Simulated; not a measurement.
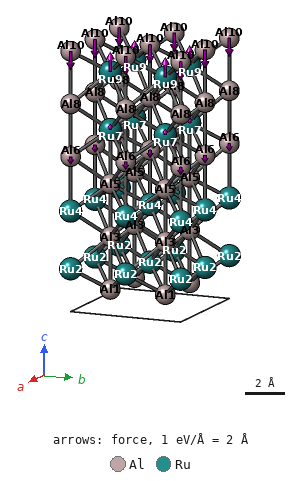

Starting geometry of a slab of composition Al3Ru2 (cut from the I4/mmm phase) with the computed forces as purple arrows. The picture is a ball-and-stick view of the 2 × 2 repeat of the cell, outlined in the plane, without the vacuum, seen slightly off an axis.

Case: clean slab, lower half held. The slab is the (0 0 1) face of Al3Ru2. 5 atoms are held fixed.

These are results of DFT PBE, scalar-relativistic, plane waves, PAW, not measurements. Settings: plane-wave cutoff 420 eV; k-point mesh 9 × 9 × 1; occupations gaussian; smearing width 0.1 eV; no spin polarisation; dipole correction; atoms relaxed in a fixed cell; force threshold 0.03 eV/Å; at most 70 steps.

Is this structure relaxed? If not, where do the atoms go?

Answer. It isn't relaxed: the largest force vector, on Ru9, is 0.53 eV/Å. The final displacements follow the starting forces only in part (cosine between the two patterns 0.63). The atom that moves furthest is Al10 (0.073 Å along the normal (−c)). By element the largest moves are Al 0.073 Å, Ru 0.016 Å. The cell stays as it was. Some distances before and after: Ru4–Al6 2.874 → 2.838 Å, Ru9–Al10 2.530 → 2.495 Å, Al8–Al10 2.784 → 2.753 Å, Al8–Ru9 2.669 → 2.693 Å. Bond angles that change, for instance: Ru9–Al10–Ru9 120.2° → 123.0°. After 2 geometry steps the energy has fallen by 23.1 meV per cell of the calculation. Largest force component left free by the constraints: 0.53 eV/Å at the start, 0.028 eV/Å at the end.

Time and hardware: a run of the PBE relaxation behind this (10 atoms in its input) needed 35 s of wall time on one thread of AMD EPYC 9R45 (Zen 5), with a peak memory of 0.59 GiB. Command: `dft run input.yaml --threads 1 --pin off --max-ram 2560MiB --backend cpu --events-out ev --progress --plain --runs-dir out`. The host was shared with other jobs. The program was a development build.
